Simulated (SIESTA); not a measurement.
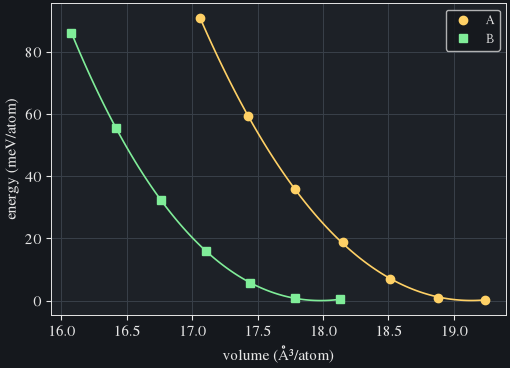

The figure compares two calculations of the energy against volume, each curve from its own zero. The first is for NiTe, space group P6_3/mmc (No. 194).

The cell holds 4 atoms.

Calculation (SIESTA 5.4.2): DFT in numerical atomic orbitals with pseudopotentials, collinear spins; energies at scaled volumes of the given cell, shape and fractions fixed, counted from the fit's minimum, third-order Birch-Murnaghan fit. Level: PBE, collinear spin.

k mesh 8×8×5; occupations Fermi–Dirac; smearing width 0.05 eV; potentials PseudoDojo 0.4 standard, converted to PSML; program settings basis DZP, mesh cutoff 800 Ry.

In the second, Te is replaced by Sb on all its sites, which gives NiSb in the same structure.

### Which of A and B is the second calculation, and what did the change do?

B. The equilibrium volume falls from 19.13 to 17.98 Å³/atom (−6.0 %) and the bulk modulus hardly changes (107 and 107 GPa).

For both, limits of the calculation: mulliken charges of long orbitals; short basis over semicore shells; shape and atomic fractions are frozen while scaling, which makes layered, chain and framework solids too stiff.

V0 and the bulk modulus come from third-order Birch–Murnaghan fits.

Timing: of two timed runs behind this (PBE equation of state; inputs of 4 atoms), the shorter took 30 min of wall time and the longer 34 min, on one thread of Arm Neoverse V1 or Intel Xeon Platinum 8259CL (Skylake/Cascade Lake). The hosts were shared with other jobs.
